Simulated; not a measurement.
Start from this file.

```cif
data_structure
_symmetry_space_group_name_H-M 'P 1'
_symmetry_Int_Tables_number 1
_cell_length_a 3.8313
_cell_length_b 7.6314
_cell_length_c 6.3326
_cell_angle_alpha 90.000
_cell_angle_beta 90.000
_cell_angle_gamma 90.000
_cell_volume 185.16
loop_
_atom_site_label
_atom_site_type_symbol
_atom_site_fract_x
_atom_site_fract_y
_atom_site_fract_z
_atom_site_occupancy
Si1 Si 0.00000 0.33333 0.06301 1
Si2 Si 0.50000 0.16667 0.56301 1
Si3 Si 0.00000 0.33333 0.43699 1
Si4 Si 0.50000 0.16667 0.93699 1
Si5 Si 0.50000 0.83333 0.06301 1
Si6 Si 0.00000 0.66667 0.56301 1
Si7 Si 0.50000 0.83333 0.43699 1
Si8 Si 0.00000 0.66667 0.93699 1
```

Give a crystallographic description of this input.

The element is silicon. Its lattice is base-centred orthorhombic, its space group Cmcm (No. 63). The cell holds eight atoms. Si is linked to three Si in a trigonal pyramidal arrangement at 2.37 to 2.43 Å. The contacts within bonding distance build Si layers parallel to (010).

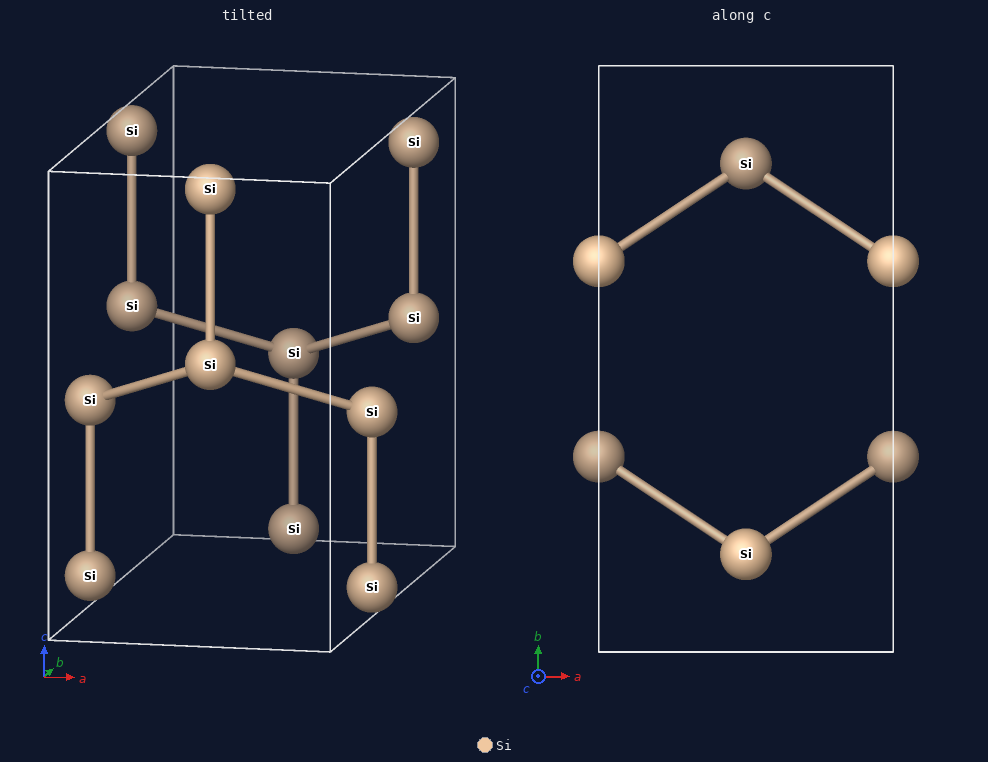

Shown here is a ball-and-stick view of the crystal, taken slightly off an axis and along the c axis. The frame is the conventional unit cell; atoms at its boundary are shown with their periodic copies.

The structure was taken from a structure listed in the Materials Project. The cell was then strained or its atoms displaced on purpose. It was run through an electronic-structure code as a DFT input.

At this level of theory the cell isn't at rest (stretched, at -10 GPa), so its distances can differ from those at equilibrium, the more so the softer the solid.

Run time: the LDA single point behind this (4 atoms in its input) needed 17 s on one thread (processor not recorded). The program was a development build.
